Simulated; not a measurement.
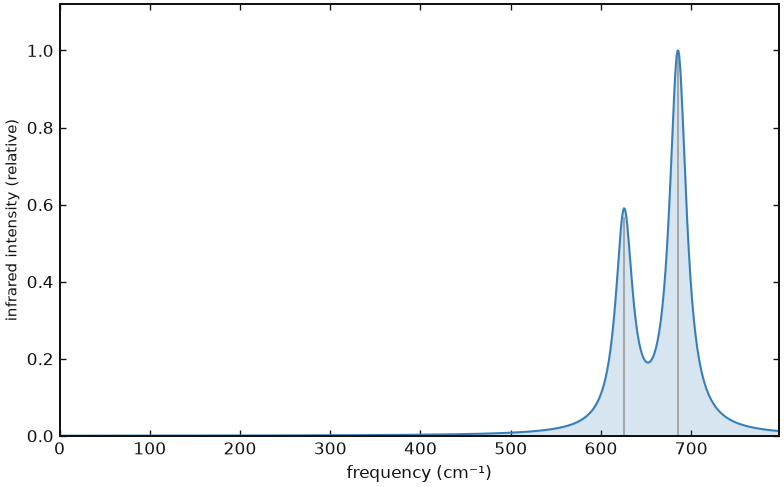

Calculation: infrared-active and silent optical phonons at the zone centre of an insulator with atoms at rest in the given cell, intensity summed over the level, zero macroscopic field, imaginary frequencies are negative; PAW. Level: PBE, no spin polarisation.

| setting | value |
| --- | --- |
| wave cutoff | 420 eV |
| k mesh | 12×12×6 |
| occupations | fixed |
| pressure | 8 GPa |

The given structure:
```cif
data_structure
_symmetry_space_group_name_H-M 'P 1'
_symmetry_Int_Tables_number 1
_cell_length_a 3.0930
_cell_length_b 3.0930
_cell_length_c 4.9453
_cell_angle_alpha 90.000
_cell_angle_beta 90.000
_cell_angle_gamma 120.000
_cell_volume 40.97
loop_
_atom_site_label
_atom_site_type_symbol
_atom_site_fract_x
_atom_site_fract_y
_atom_site_fract_z
_atom_site_occupancy
Al1 Al 0.33333 0.66667 0.00136 1
Al2 Al 0.66667 0.33333 0.50136 1
N1 N 0.33333 0.66667 0.38364 1
N2 N 0.66667 0.33333 0.88364 1
```

Infrared spectrum of the zone-centre phonons for AlN, space group P6_3mc (No. 186). Lines are broadened by Lorentzians of 23 cm⁻¹ full width; the spectrum is scaled to its strongest line. These are zero-field (TO) frequencies; inactive modes don't show.

The strongest infrared line is at 685.3 cm⁻¹, followed by 625.6 (57 % of it).

Input of the run:
```
crystal:
  lattice:
    - [3.0930163755, 0.0, 0.0]
    - [-1.5465081878, 2.6786307555, 0.0]
    - [0.0, 0.0, 4.9453226354]
  atoms:
    - { symbol: Al, position: [0.3333333333, 0.6666666667, 0.0013559258] }
    - { symbol: Al, position: [0.6666666667, 0.3333333333, 0.5013559258] }
    - { symbol: "N", position: [0.3333333333, 0.6666666667, 0.3836440742] }
    - { symbol: "N", position: [0.6666666667, 0.3333333333, 0.8836440742] }
basis:
  ecutwfc: 420
kpoints:
  mp_grid: { grid: [12, 12, 6] }
hamiltonian:
  xc: pbe
scf:
  occupations: { method: fixed }
output:
  eigenvalues: true
phonons:
  method: dfpt
  dielectric: true
  rigid_motions: translations
  eigenvectors: true
```

Command:
```bash
dft run input.yaml --threads 1 --pin off --max-ram 3072MiB --backend cpu --events-out ev --progress --plain --runs-dir out
```

Timing: the PBE phonon run behind this took 2 min (wall time) on one thread of Intel Xeon Platinum 8259CL (Skylake/Cascade Lake), with a peak memory of 0.81 GiB. The host was shared, so the time is rough. The program was a development build.
